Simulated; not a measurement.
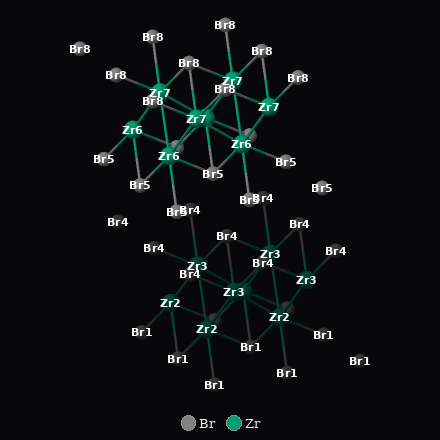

The system is a bilayer of two ZrBr sheets (8 atoms in the cell); the picture shows the structure at the first grid point; the lower layer is drawn fainter. The upper layer of a bilayer is slid over the lower one; relaxed at each slide: nothing; the origin of the map has Br5 above Br4; the distance between the facing planes is held at 3.48 Å. Places are given modulo a cell vector. The map is drawn in real space over the plane of the slide. The scan uses a 6 × 6 grid; 10 points were computed and 26 follow by symmetry. All energies are given in mJ/m² relative to the lowest grid point. At a held distance the lowest stacking need not be the one that binds best once the distance relaxes. Method: DFT PBE+D3(BJ), scalar-relativistic, plane waves, PAW. Settings: cutoff 420 eV, k-mesh 12×12×1, gaussian smearing 0.1 eV, no spin polarisation.

Its coordinates:

```yaml
crystal:
  lattice:
    - [3.49038, 0.00000, 0.00000]
    - [-1.74519, 3.02276, 0.00000]
    - [0.00000, 0.00000, 29.75698]
  atoms:
    - { symbol: Br, position: [0.00000, 0.00000, 0.15123] }
    - { symbol: Zr, position: [0.33334, 0.66668, 0.21495] }
    - { symbol: Zr, position: [0.66667, 0.33334, 0.29345] }
    - { symbol: Br, position: [0.00000, 0.00000, 0.35718] }
    - { symbol: Br, position: [0.00000, 0.00000, 0.47412] }
    - { symbol: Zr, position: [0.33334, 0.66668, 0.53785] }
    - { symbol: Zr, position: [0.66667, 0.33334, 0.61635] }
    - { symbol: Br, position: [0.00000, 0.00000, 0.68008] }
```

Range: slide of the upper layer along the first cell vector from 0.000 to 0.833; slide of the upper layer along the second cell vector from 0.000 to 0.833.

What will the energy surface look like?

The lowest grid point is at (4/6, 2/6) of the cell vectors. There is a further well near (2/6, 4/6) of the cell vectors (2.7 mJ/m² above the lowest at that grid point). The highest grid point, (0/6, 0/6) of the cell vectors, lies 68.7 mJ/m² above the lowest. On the interpolated surface the easiest way out of the lowest well to the well at (2/6, 4/6) of the cell vectors passes a barrier of about 8.2 mJ/m². Facing atoms of the upper layer at the lowest point: Br above Zr of a deeper plane, the Zr behind them above Br; at the highest: Br above Br, the Zr behind them above Zr.

```tsv
second ↓, first →	0/6	1/6	2/6	3/6	4/6	5/6
5/6	53.3	30.9	9.2	9.2	30.9	53.3
4/6	22.9	9.2	2.7	9.2	22.9	30.0
3/6	8.1	9.2	9.2	8.1	7.5	7.5
2/6	22.9	30.9	22.9	7.5	0.0	7.5
1/6	53.3	53.3	30.0	7.5	7.5	30.0
0/6	68.7	53.3	22.9	8.1	22.9	53.3
```

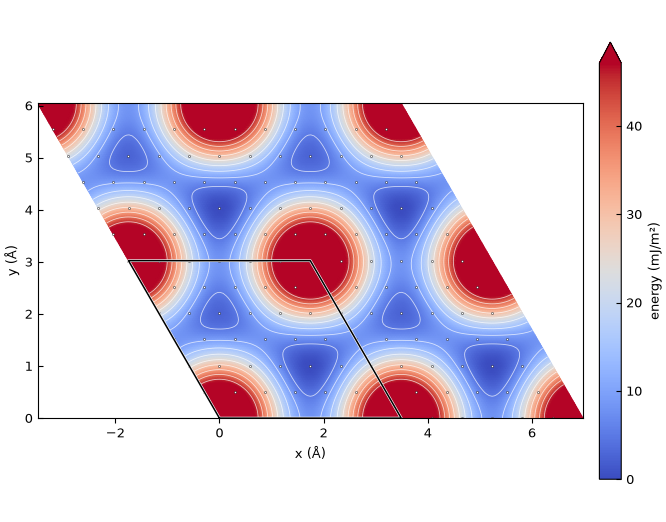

The picture shows a smooth colour map with a few white contour lines, dots at the grid points, the outline of one cell of the 2 × 2 shown, one colour for all values above the top of the scale. Between grid points the surface is interpolated.

The whole map (10 points run) took 5.3 min on 1 thread of Intel(R) Xeon(R) 6975P-C (Granite Rapids) (shared host).
